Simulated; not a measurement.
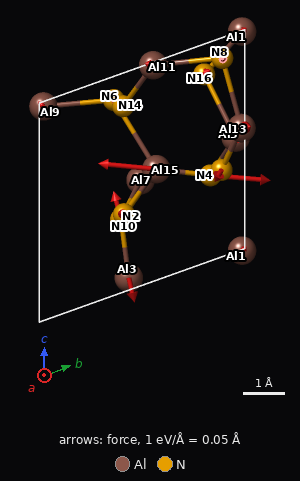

Starting geometry of crystalline AlN (built on the database structure type) with the computed forces as red arrows. The picture is a ball-and-stick view of the cell of the calculation, reduced to other axes, seen along the a axis. Lengths and directions refer to the drawn axes.

Case: shaken.

The calculation used DFT, PBEsol, plane waves, PAW. (plane-wave cutoff 420 eV; k-point mesh 4 × 4 × 4; occupations fermi dirac; smearing width 0.05 eV; no spin polarisation; cell and atoms relaxed; force threshold 0.01 eV/Å; at most 120 steps)

Is this structure relaxed? If not, where do the atoms go?

Answer. It isn't relaxed: the largest force vector, on an N atom, is 30.20 eV/Å. The final displacements follow the starting forces only in part (cosine between the two patterns 0.58). The energy falls by 933 meV per atom in 5 accepted moves (7 points after the start). The largest force component goes from 21 to 0.00012 eV/Å. The pressure goes from 21.92 to 0.00 GPa. At 2 points the geometry stayed and the basis and grid were re-selected for the new cell (energy shift of 0.2 meV per atom at most each time). An N atom moves most relative to the cell: 0.47 Å roughly along [−1 3 1]. By element the largest moves are N 0.47 Å, Al 0.42 Å. The volume changes by −0.8 %, with a 6.151 → 6.191 Å (+0.7 %), b 6.161 → 6.191 Å (+0.5 %), c 6.206 → 6.191 Å (−0.2 %), α 60.5° → 60.0°, β 60.9° → 60.0°, γ 61.0° → 60.0°. Some distances before and after: Al–N 1.364 → 1.896 Å, Al–N 1.505 → 1.896 Å, Al–N 2.248 → 1.896 Å, Al–N 2.192 → 1.896 Å. Bond angles that change, for instance: N–Al–N 82.5° → 109.5°, N–Al–N 135.5° → 109.5°, Al–N–Al 133.2° → 109.5°. The space group (tolerance 0.01 Å) goes from P1 (No. 1) to F-43m (No. 216).

Time and hardware: the PBEsol relaxation behind this (16 atoms in its input) needed 45 s of wall time on one NVIDIA H100 GPU, with 2 threads of AMD EPYC 7R13 (Zen 3). The host was shared with other jobs. The program was a development build.
